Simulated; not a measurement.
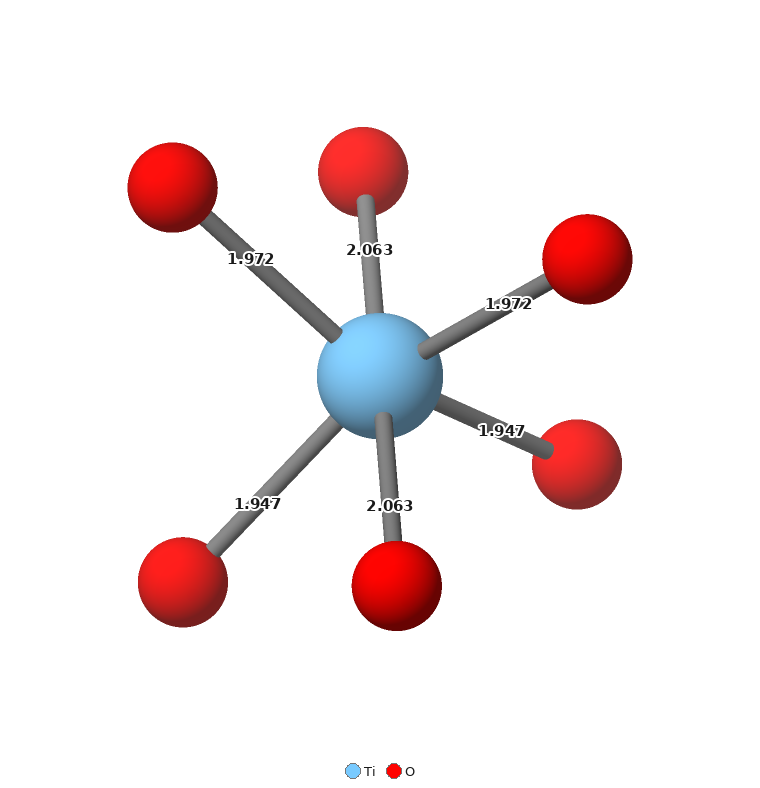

The surroundings of site Ti1 (at 0.000, 0.621, 0.750) in HfTiO4 (P2/c, No. 13), with bond lengths in Å.

The cell is taken from the geometry relaxed with DFT PBE+U, scalar-relativistic, plane waves, PAW.

```
CELL_PARAMETERS angstrom
5.53302 0.00000 0.00000
0.00000 5.54208 0.00000
-2.74647 0.00000 5.12039
ATOMIC_POSITIONS crystal
Hf 0.50000 0.12958 0.75000
Ti 0.00000 0.62100 0.75000
Hf 0.50000 0.87042 0.25000
Ti 0.00000 0.37900 0.25000
O 0.28778 0.86708 0.83765
O 0.80486 0.38363 0.84714
O 0.28778 0.13292 0.33765
O 0.80486 0.61637 0.34714
O 0.71222 0.86708 0.66235
O 0.19514 0.38363 0.65286
O 0.71222 0.13292 0.16235
O 0.19514 0.61637 0.15286
```

Bond valence s = exp((R0 − d)/b), R0 fitted to published crystal structures with b = 0.37 Å; R0 in Å: Ti4+–O 1.801.

Calculate the bond-valence sum of Ti1 from the bonds drawn.

2 × 0.674 + 2 × 0.630 + 2 × 0.493 = 3.59 v.u., against a formal valence of 4: underbonded (bonds long for this ion) by 0.41.

Further R0 (Å): Hf4+–O 1.921.

And over the whole structure?

```json
{"site": "Hf1", "x, y, z": "0.500, 0.130, 0.750", "formal valence": "+4", "bond-valence sum": "3.91", "difference": "-0.09"}
{"site": "Ti1", "x, y, z": "0.000, 0.621, 0.750", "formal valence": "+4", "bond-valence sum": "3.62", "difference": "-0.38"}
{"site": "O1", "x, y, z": "0.288, 0.867, 0.838", "formal valence": "−2", "bond-valence sum": "1.90", "difference": "-0.10"}
{"site": "O2", "x, y, z": "0.805, 0.384, 0.847", "formal valence": "−2", "bond-valence sum": "1.87", "difference": "-0.13"}
```

These sums include all anions within 5 Å. The global instability index (root mean square of the differences over all atoms) is 0.19 v.u.: moderate strain, common in real structures. Cells relaxed with PBE tend to have slightly long bonds, which would lower such sums; a cell held at other lengths needn't follow.

Timing: a run of the PBE+U cell relaxation behind this (12 atoms in its input) took 4.3 min on 2 threads of Intel Xeon Platinum 8375C (Ice Lake), with a peak memory of 1.3 GiB. Command: `dft run input.yaml --threads 2 --pin off --max-ram 5120MiB --backend cpu --events-out ev --progress --plain --runs-dir out`. The host was shared, so the time is rough. The program was a development build.
